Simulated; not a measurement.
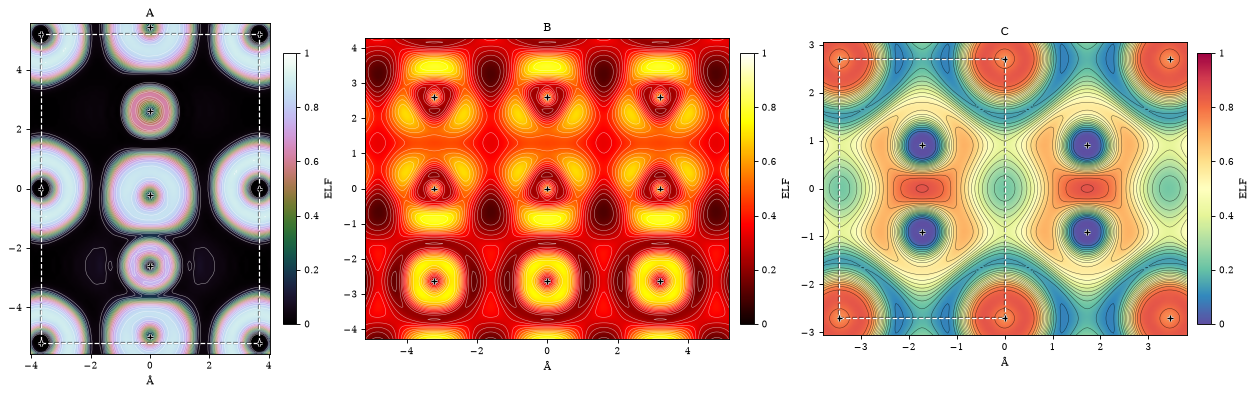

The ELF of 3 systems, each on a plane through atoms (crosses mark nuclei in the plane).

Level of theory: DFT PBEsol, scalar-relativistic, plane waves, PAW.

System 1: HfB2, the (110) plane of the conventional cell. Space group P6/mmm.

```
Hf B
1.0
     3.12772    0.00000    0.00000
    -1.56386    2.70869    0.00000
     0.00000    0.00000    3.44634
Hf B
1 2
Direct
  0.00000 0.00000 0.00000
  0.33333 0.66667 0.50000
  0.66667 0.33333 0.50000
```

System 2: Cs2NaScCl6, the (100) plane of the conventional cell. Space group I4/mmm; a cell that goes back to a database of computed crystals (as listed there, or changed since), not necessarily the ambient phase; not relaxed (largest force 0.6 eV/Å).

System 3: Si2Mo, the (010) plane of the conventional cell. Space group I4/mmm; computed pressure about −5 GPa in this cell; computed without spin polarisation.

Which map belongs to which system?

Panel A is system 2, Cs2NaScCl6: the plane holds Cs, Na, Sc and Cl. Sc–Cl (2.38 Å): the ELF peaks at about 0.85 in the valence shell of Cl, 0.7 Å from its nucleus, and is about 0.35 at the midpoint. Panel B is system 3, Si2Mo: the plane holds Si and Mo. Si–Mo (2.64 Å): the ELF peaks at about 0.80 in the valence shell of Si, 0.9 Å from its nucleus, and is about 0.40 at the midpoint. Panel C is system 1, HfB2: the plane holds Hf and B. B–B (1.81 Å): the ELF peaks at about 0.85 between the atoms.

Wall-clock times: PBEsol cell relaxation (3 atoms), 21 s on one thread of AMD EPYC 9R14 (Zen 4); PBEsol single point (2 runs, 3 to 10 atoms), 8.1 to 67 s each on 1 to 2 threads of Intel Xeon Platinum 8488C (Sapphire Rapids). Launch command of the longest: `dft run input.yaml --threads 1 --pin off --max-ram 2560MiB --backend cpu --events-out ev --progress --plain --runs-dir out`. Each time covers all that its run computed. The hosts were shared, and the program was a development build.
